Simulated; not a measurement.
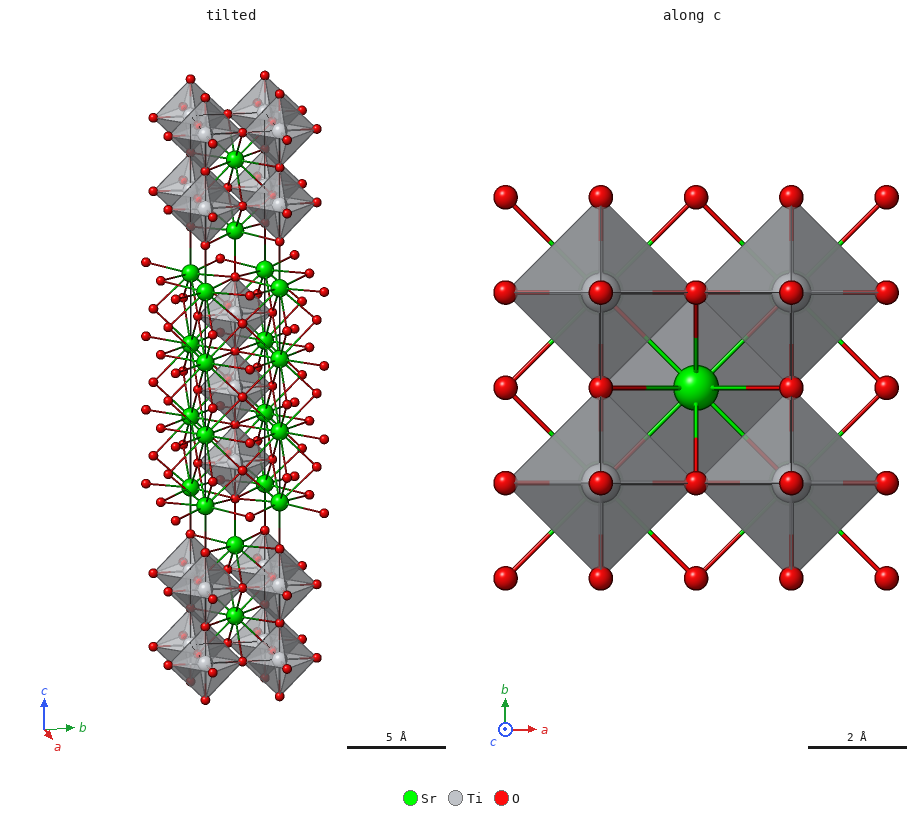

The figure gives a polyhedral picture of the atoms, viewed slightly off an axis and along the c axis. The box is the conventional unit cell; atoms on or close to its faces, edges and corners are drawn wherever they repeat. Some atoms of the next cells are drawn as well.

Sr$_{4}$Ti$_{3}$O$_{10}$, space group I4/mmm (No. 139), a = 3.905 Å, b = 3.905 Å, c = 28.145 Å, α = 90.00°, β = 90.00°, γ = 90.00°. The starting point was a structure listed in the Materials Project. Earlier steps of the study may have refined or changed the cell and positions. A calculation with the program used it as input.

This one geometry was computed with an electronic-structure code (DFT, plane waves, PAW) at five levels of theory: PBE with spin-orbit coupling, PBE, HSE06, PBE0 and r2SCAN. It was relaxed beforehand with r2SCAN.

Which level gives the highest pressure at this volume, and what does that say about its equilibrium volume?

Highest: PBE with spin-orbit coupling (3.6 GPa) and PBE (3.6 GPa), which points to the largest equilibrium volume. Lowest, with the smallest volume: HSE06 (-1.5 GPa) and PBE0 (-1.6 GPa). Levels within 0.5 GPa of each other can't be told apart.

How does the band gap change with the level of theory?

PBE with spin-orbit coupling: a gap of 1.89 eV, indirect; PBE: a gap of 1.89 eV, indirect; r2SCAN: a gap of 2.26 eV, indirect; HSE06: a gap of 3.36 eV, indirect; PBE0: a gap of 4.11 eV, indirect.

Collect the results in a table.

| level | cutoff (eV) | k-mesh of the run's cell | gap (eV) | pressure (GPa) |
| --- | --- | --- | --- | --- |
| PBE with spin-orbit coupling | 420 | 10×10×10 | 1.89 | 3.6 |
| PBE | 420 | 10×10×10 | 1.89 | 3.6 |
| HSE06 | 420 | 6×6×6 | 3.36 | -1.5 |
| PBE0 | 420 | 6×6×6 | 4.11 | -1.6 |
| r2SCAN | 500 | 10×10×10 | 2.26 | 0.0 |

Gaps are taken on the k-mesh or band path of each run.

Time and hardware: 5 timed runs behind this (inputs of 17 atoms) took 8.6 s to 4.4 min of wall time each (median 27 s), on one NVIDIA H100 GPU, with 4 threads of AMD EPYC 7R13 (Zen 3). Of these: PBE band structure, 8.6 s; r2SCAN single point, 9 s; PBE0 single point, 4.3 min; HSE06 single point, 4.4 min. This isn't a like-for-like benchmark. The hosts were shared with other jobs. The program was a development build.
